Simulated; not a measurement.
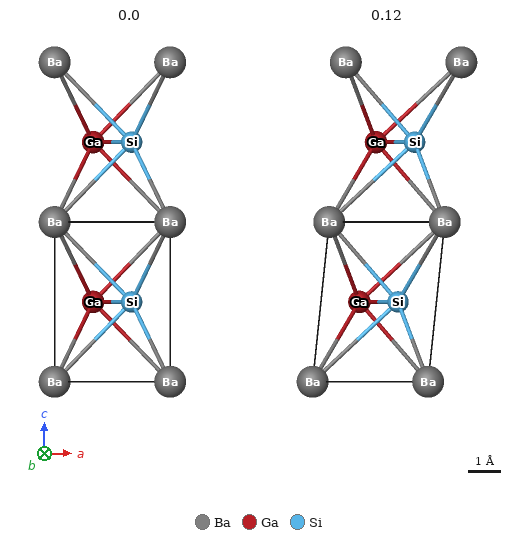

Crystalline BaGaSi (set up in P-6m2), under shear of c along a (cell held, atoms relaxed), with energies (extrapolated to zero smearing) counted from the relaxed crystal, which is the row at zero. The picture shows the first and the last member. The picture is a ball-and-stick view of the cell of the calculation, repeated 1 × 1 × 2 with one cell outlined, seen along the b axis.

Computed with an electronic-structure code: DFT PBEsol, scalar-relativistic, plane waves, PAW. (plane-wave cutoff 420 eV; k-point mesh 12 × 12 × 8; occupations gaussian; smearing width 0.1 eV; no spin polarisation; atoms relaxed in a fixed cell; force threshold 0.008 eV/Å)

```
strain  energy (meV/atom)  a (Å)  c (Å)
   0.0               0.00  4.212  5.043
  0.02                  ?      ?      ?
  0.04               5.40  4.212  5.047
  0.06              12.12  4.212  5.052
  0.08              21.50  4.212  5.059
  0.12              48.01  4.212  5.079
```

> Estimate the missing row from the others, and compare with the calculation.

A parabola through three neighbouring rows (0.0, 0.04, 0.06) gives, with Lagrange weights, (0.3333)(0.00) + (1.0000)(5.40) + (−0.3333)(12.12) = 1.36 meV/atom. The calculation gives 1.35 meV/atom (a = 4.212 Å, c = 5.044 Å). The estimate is 0.01 meV/atom too high. From the first member to the last: Ba–Si 3.503 → 3.695 Å, Ba–Ga 3.503 → 3.694 Å, Ba–Ga 3.503 → 3.331 Å.

The whole series:

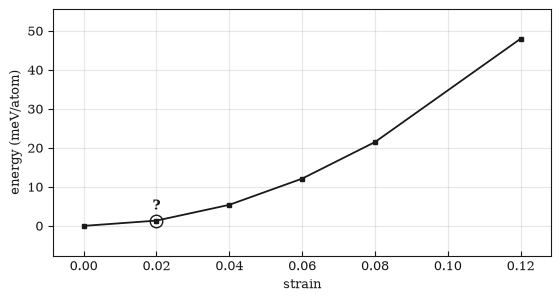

Wall-clock times with 3 atoms in the input, where recorded: PBEsol single point, 15 s; PBEsol relaxation (5 runs), 85 s to 2 min each. They ran on one thread (processor not recorded). This isn't a like-for-like benchmark. The program was a development build.
